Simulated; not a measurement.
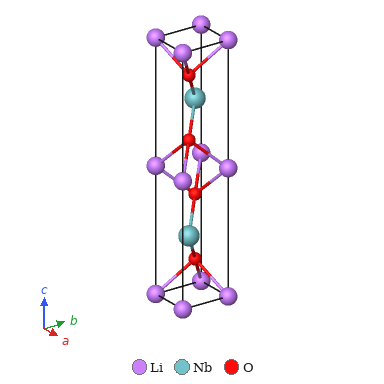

System: LiNbO₂, space group P6_3/mmc (No. 194). The picture shows the conventional cell.

The given structure:
```xyz
8
Lattice="2.8921 0.0000 0.0000 -1.4461 2.5047 0.0000 0.0000 0.0000 10.3930" Properties=species:S:1:pos:R:3 pbc="T T T"
Li    0.0000    0.0000    0.0000
Li    0.0000    0.0000    5.1965
Nb    0.0000    1.6698    7.7948
Nb    1.4461    0.8349    2.5983
O     0.0000    1.6698    1.2823
O     0.0000    1.6698    3.9142
O     1.4461    0.8349    6.4789
O     1.4461    0.8349    9.1107
```

Method: perturbation theory at the zone centre of a relaxed insulator, optical modes (intensities summed over a level), dielectric tensors and Born charges, a negative frequency is imaginary, spin-unpolarised plane waves. Level: PBEsol.

- periodic directions: 3
- potentials: PAW
- wave cutoff: 420 eV
- k mesh: 9×9×2

What does the calculation give for the infrared spectrum of the zone-centre phonons?

The strongest infrared line is at 451.1 cm⁻¹, followed by 406.7 (57 % of it), 226.7 (26 % of it) and 626.9 (15 % of it).

```json
{"frequency (cm⁻¹)": "69.8", "degeneracy": "2", "infrared ((debye/Å)²/amu)": "0"}
{"frequency (cm⁻¹)": "142.1", "degeneracy": "1", "infrared ((debye/Å)²/amu)": "0"}
{"frequency (cm⁻¹)": "217.8", "degeneracy": "2", "infrared ((debye/Å)²/amu)": "0"}
{"frequency (cm⁻¹)": "226.7", "degeneracy": "2", "infrared ((debye/Å)²/amu)": "12.5"}
{"frequency (cm⁻¹)": "406.7", "degeneracy": "1", "infrared ((debye/Å)²/amu)": "27.9"}
{"frequency (cm⁻¹)": "415.8", "degeneracy": "2", "infrared ((debye/Å)²/amu)": "0"}
{"frequency (cm⁻¹)": "419.9", "degeneracy": "2", "infrared ((debye/Å)²/amu)": "0"}
{"frequency (cm⁻¹)": "451.1", "degeneracy": "2", "infrared ((debye/Å)²/amu)": "48.8"}
{"frequency (cm⁻¹)": "454.0", "degeneracy": "2", "infrared ((debye/Å)²/amu)": "0"}
{"frequency (cm⁻¹)": "493.3", "degeneracy": "1", "infrared ((debye/Å)²/amu)": "0"}
{"frequency (cm⁻¹)": "626.9", "degeneracy": "1", "infrared ((debye/Å)²/amu)": "7.25"}
{"frequency (cm⁻¹)": "630.5", "degeneracy": "1", "infrared ((debye/Å)²/amu)": "0"}
{"frequency (cm⁻¹)": "675.7", "degeneracy": "1", "infrared ((debye/Å)²/amu)": "0"}
{"frequency (cm⁻¹)": "704.0", "degeneracy": "1", "infrared ((debye/Å)²/amu)": "0"}
```

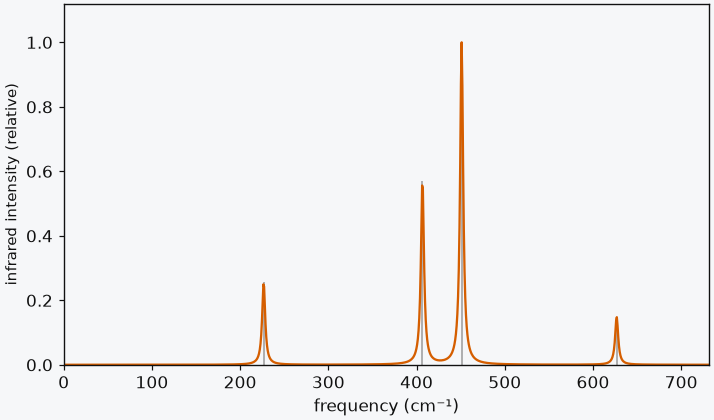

Lines are broadened by Lorentzians of 4.2 cm⁻¹ full width; the spectrum is scaled to its strongest line. These are zero-field (TO) frequencies; inactive modes don't show.

Keep in mind: response not fully shown to be converged on the k mesh.

Timing: the PBEsol phonon run behind this needed 75 s on 4 threads of Arm Neoverse V2, with a peak memory of 0.89 GiB. Launch command: `dft run input.yaml --threads 4 --pin off --max-ram 6451MiB --backend cpu --events-out ev --progress --plain --runs-dir out`. The host was shared with other jobs. The program was a development build.
